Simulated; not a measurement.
## Electronic structure of Ga5CuSe8 in real space

```
Ga Cu Se
1.0
     5.53455    0.00000    0.00000
     0.00000    5.53455    0.00000
     0.00000    0.00000   11.31158
Ga Cu Se
5 1 8
Cartesian
  0.0000 2.7673 2.8819
  2.7673 0.0000 8.4297
  0.0000 2.7673 8.4297
  2.7673 0.0000 2.8819
  0.0000 0.0000 0.0000
  2.7673 2.7673 5.6558
  1.4727 1.4727 1.3111
  4.0619 4.0619 1.3111
  1.4727 4.0619 10.0005
  4.0619 1.4727 10.0005
  1.3308 1.3308 6.9960
  4.2038 4.2038 6.9960
  1.3308 4.2038 4.3156
  4.2038 1.3308 4.3156
```

Space group P-42m; a cell that goes back to a database of computed crystals (as listed there, or changed since), not necessarily the ambient phase; computed pressure about −2 GPa in this cell; computed without spin polarisation.

Method: DFT r2SCAN, scalar-relativistic, plane waves, PAW.

In a PAW calculation such maps are meaningful between the atoms, not at the nuclei.

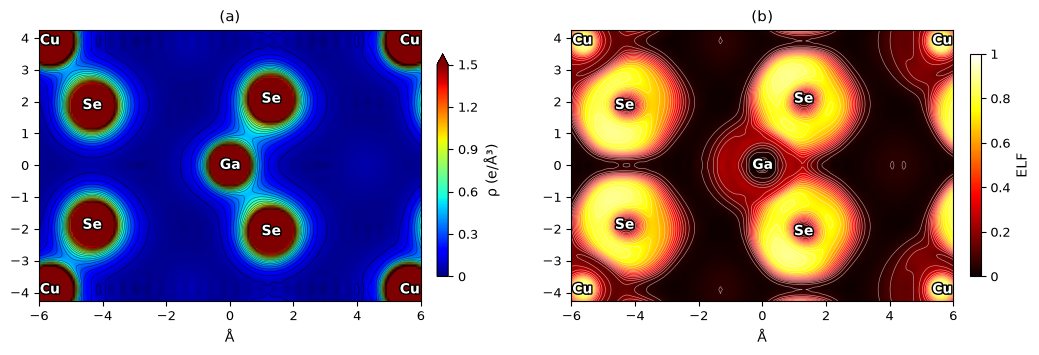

Figure 1. (a) valence charge density (pseudo); (b) ELF on the (11̄0) plane of the conventional cell.

Interpret the plot.

Answer. Atoms in the plane: Ga, Cu and Se.
Cu–Se (2.43 Å): ρ is about 0.46 e/Å³ halfway; the ELF is about 0.50 at the midpoint.
The density dies away to nearly zero in the voids.
The ELF also peaks beside Se, away from the bonds: lone-pair regions.
The features right at Cu lie inside the PAW spheres, where the map follows smoothed inner orbitals and isn't to be read closely.

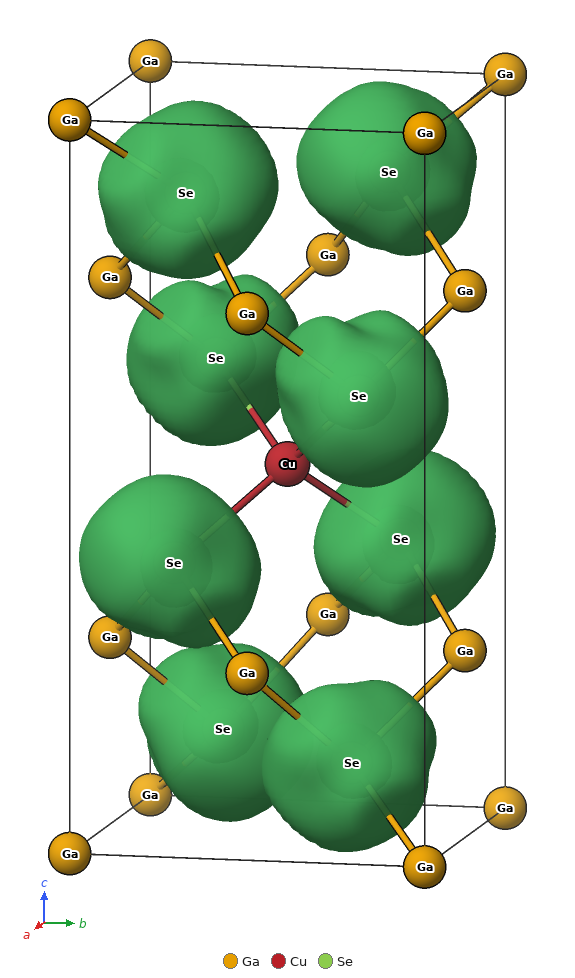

Figure 2. Isosurface of the ELF at 0.65 (green), seen slightly off an axis. Core shells and regions of very low density are left out. Sticks mark near contacts.

Describe the localisation domains.

Answer. At this value the surface marks out eight regions on Se in which the atom's valence shell and bonds are merged, counted in one cell of 14 atoms. Any copies at cell faces, edges or corners count once.


Ga–Se (2.43 Å): the ELF is about 0.70 at the midpoint.

Does the calculation make it a metal, or give it a gap?

Answer. It is gapped, with a Kohn–Sham gap of 0.65 eV on the k-point mesh, an upper bound to the gap of this method.

The r2SCAN single point behind this (14 atoms in its input) took 2.1 min on 8 threads of Intel Xeon 6975P-C (Granite Rapids), with a peak memory of 7.1 GiB. Launch command: `dft run input.yaml --threads 8 --pin off --max-ram 22528MiB --backend cpu --events-out ev --progress --plain --runs-dir out`. The host was shared, so the time is rough. The program was a development build.
